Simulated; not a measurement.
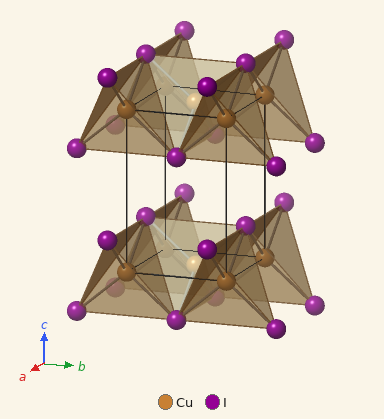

A polyhedral rendering, viewed slightly off an axis. The parallelepiped is the conventional unit cell. A few atoms beyond the faces are included.

CuI, space group P4/nmm (No. 129), a = 4.055 Å, b = 4.055 Å, c = 6.346 Å, α = 90.00°, β = 90.00°, γ = 90.00°. Origin of the cell: a structure listed in the Materials Project. Earlier steps of the study may have refined or changed the cell and positions. A calculation with the program used it as input.

This one geometry was computed with an electronic-structure code (DFT, plane waves, PAW) at six levels of theory: dielectric-dependent PBE0 (fraction 1/eps_inf of PBE), r2SCAN, PBE, r2SCAN0, LDA and PBE with spin-orbit coupling.

Which level gives the highest pressure at this volume, and what does that say about its equilibrium volume?

Answer. Highest: dielectric-dependent PBE0 (fraction 1/eps_inf of PBE) (2.3 GPa), PBE (2.2 GPa), r2SCAN0 (1.8 GPa) and PBE with spin-orbit coupling (2.2 GPa), which points to the largest equilibrium volume. Lowest, with the smallest volume: LDA (-3.1 GPa). Levels within 0.5 GPa of each other can't be told apart.

How does the band gap change with the level of theory?

Answer. PBE with spin-orbit coupling: a gap of 1.37 eV, direct; LDA: a gap of 1.39 eV, direct; PBE: a gap of 1.58 eV, direct; r2SCAN: a gap of 2.08 eV, direct; dielectric-dependent PBE0 (fraction 1/eps_inf of PBE): a gap of 2.92 eV, direct; r2SCAN0: a gap of 3.93 eV, direct.

Collect the results in a table.

Answer.
| level | cutoff (eV) | k-mesh of the run's cell | gap (eV) | pressure (GPa) |
| --- | --- | --- | --- | --- |
| dielectric-dependent PBE0 (fraction 1/eps_inf of PBE) | 420 | 4×4×4 | 2.92 | 2.3 |
| r2SCAN | 500 | 6×6×4 | 2.08 | 1.1 |
| PBE | 420 | 6×6×4 | 1.58 | 2.2 |
| r2SCAN0 | 500 | 4×4×4 | 3.93 | 1.8 |
| LDA | 420 | 6×6×4 | 1.39 | -3.1 |
| PBE with spin-orbit coupling | 420 | 6×6×4 | 1.37 | 2.2 |

Gaps are taken on the k-mesh, the band path or extra points of each run.

Timing: 6 timed runs behind this (inputs of 4 atoms) needed 4.7 s to 3.2 min of wall time each (median 23 s), on 2 threads of Arm Neoverse V2. For example: LDA single point, 4.7 s; PBE band structure, 8.2 s; r2SCAN single point, 9.2 s; r2SCAN0 single point, 2.4 min. Launch command: `dft run input.yaml --threads 2 --pin off --max-ram 2211MiB --backend cpu --events-out ev --progress --plain --runs-dir out`. The times give a sense of scale, and aren't a controlled comparison. The hosts were shared with other jobs. The program was a development build.
